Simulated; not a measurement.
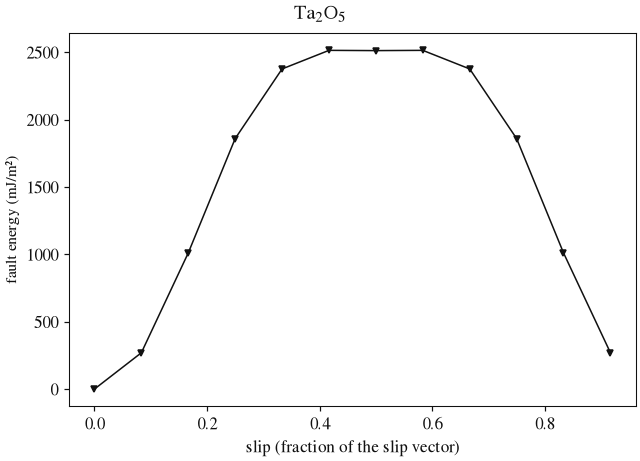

The picture above shows the fault energy against slip for Ta₂O₅, space group Pmmm (No. 47).

The given structure:
```
CELL_PARAMETERS angstrom
-3.66565 0.00000 0.00000
0.00000 -3.85735 0.00000
0.00000 0.00000 12.91238
ATOMIC_POSITIONS crystal
Ta 0.50000 0.00000 0.16990
Ta 0.50000 0.00000 0.66990
Ta 0.00000 0.00000 0.91990
Ta 0.00000 0.00000 0.41990
O 0.50000 0.50000 0.16990
O 0.50000 0.50000 0.66990
O 0.00000 0.00000 0.25973
O 0.00000 0.00000 0.75973
O 0.00000 0.50000 0.91990
O 0.00000 0.50000 0.41990
O 0.50000 0.00000 0.91990
O 0.50000 0.00000 0.41990
O 0.00000 0.00000 0.08007
O 0.00000 0.00000 0.58007
```

Computed with an electronic-structure code: rigid slide of a crystal across a plane by tilting cell vector c, one fault a cell, unrelaxed, by plane-wave density functional theory with PAW datasets, free energies less that of the undisturbed cell; scalar-relativistic. Level: r2SCAN, no spin polarisation.

```json
{"setting": "wave cutoff", "value": "500 eV"}
{"setting": "k mesh", "value": "7×7×2"}
{"setting": "occupations", "value": "Gaussian"}
{"setting": "smearing width", "value": "0.05 eV"}
{"setting": "k shift", "value": "(0, 0, 0) (mesh steps)"}
{"setting": "start", "value": "relaxed"}
{"setting": "height of the cut", "value": "0 (fraction of cell vector c)"}
{"setting": "slip vector", "value": "(1, -1) (multiples of cell vectors a and b)"}
```

The points at slip 0.5833, 0.6667, 0.75, 0.8333 and 0.9167 follow from computed ones by symmetry.

From this curve and the settings, what does the calculation give for the shear traction and gap on the k mesh at the same points?

The shear traction goes from 0.00 GPa at slip 0.0000 to −12.05 GPa at 0.9167, not monotonically, with a high of 19.90 GPa at 0.1667 and a low of −19.90 GPa at 0.8333. The gap on the k mesh stays open and runs from 0.786 eV at slip 0.0000 to 0.743 eV at 0.9167, with its least value, 0.117 eV, at 0.5000.

```
slip (fraction of the slip vector)  shear traction (GPa)  gap on the k mesh (eV)
                            0.0000                  0.00                   0.786
                            0.0833                 12.05                   0.743
                            0.1667                 19.90                   0.582
                            0.2500                 16.47                   0.388
                            0.3333                  6.75                   0.225
                            0.4167                  0.54                   0.137
                            0.5000                  0.00                   0.117
                            0.5833                 -0.54                   0.137
                            0.6667                 -6.75                   0.225
                            0.7500                -16.47                   0.388
                            0.8333                -19.90                   0.582
                            0.9167                -12.05                   0.743
```

Caveats: odd k mesh can miss points on the zone edge.

Time and hardware: 7 of the runs behind this (r2SCAN single point; inputs of 14 atoms) took 19 to 51 s of wall time each (median 43 s), on 2 threads of virtual AMD Turin (Zen 5). Launch command: `dft run input.yaml --threads 2 --pin off --max-ram 5120MiB --backend cpu --events-out ev --progress --plain --runs-dir out`. The hosts were shared with other jobs. The program was a development build.
